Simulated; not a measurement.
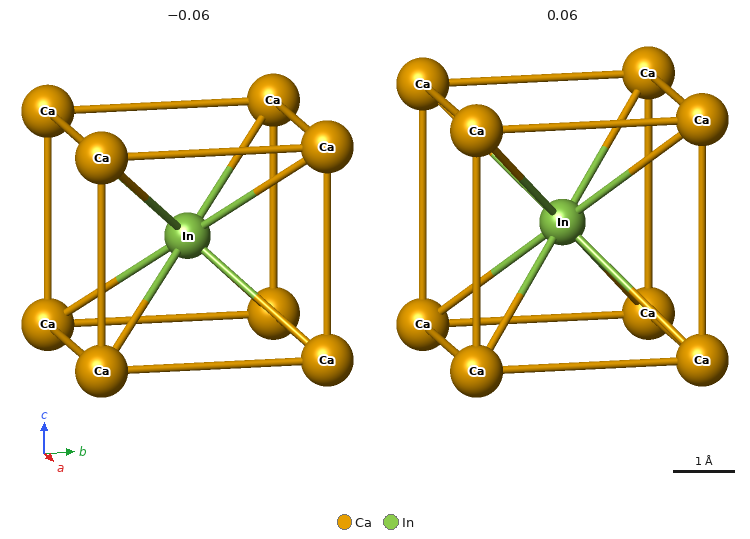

Solid CaIn (set up in Pm-3m), under strain along c alone (the other axes held, atoms fixed by symmetry), with energies (extrapolated to zero smearing) counted from the relaxed crystal, which is the row at zero. The picture shows the first and the last member. The picture is a ball-and-stick view of the cell of the calculation, seen slightly off an axis.

Computed with an electronic-structure code: DFT PBE, scalar-relativistic, plane waves, PAW. Set-up: plane-wave cutoff 420 eV; k-point mesh 12 × 12 × 12; occupations gaussian; smearing width 0.1 eV; no spin polarisation.

```csv
strain,energy (meV/atom),a (Å),c (Å)
−0.06,16.66,3.862,3.631
−0.04,7.13,3.862,3.708
−0.02,1.50,3.862,3.785
0.0,0.00,3.862,3.862
0.02,?,?,?
0.04,4.90,3.862,4.017
0.06,11.10,3.862,4.094
```

Question: One row is withheld. What does the calculation give there?

Answer: A parabola through three neighbouring rows (0.0, 0.04, 0.06) gives, with Lagrange weights, (0.3333)(0.00) + (1.0000)(4.90) + (−0.3333)(11.10) = 1.20 meV/atom. The calculation gives 1.12 meV/atom (a = 3.862 Å, c = 3.940 Å). The estimate is 0.08 meV/atom too high. From the first member to the last: Ca–Ca 3.631 → 4.094 Å, Ca–In 3.279 → 3.413 Å.

The whole series:

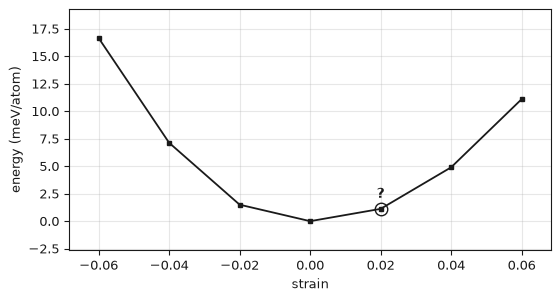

Time and hardware: 7 of the runs behind this (PBE single point; inputs of 2 atoms) took 4.6 to 15 s of wall time each (median 11 s), on one thread (processor not recorded). Launch command: `dft run input.yaml --threads 1 --pin off --max-ram 1331MiB --backend cpu --events-out ev --progress --plain --runs-dir out`. The program was a development build.
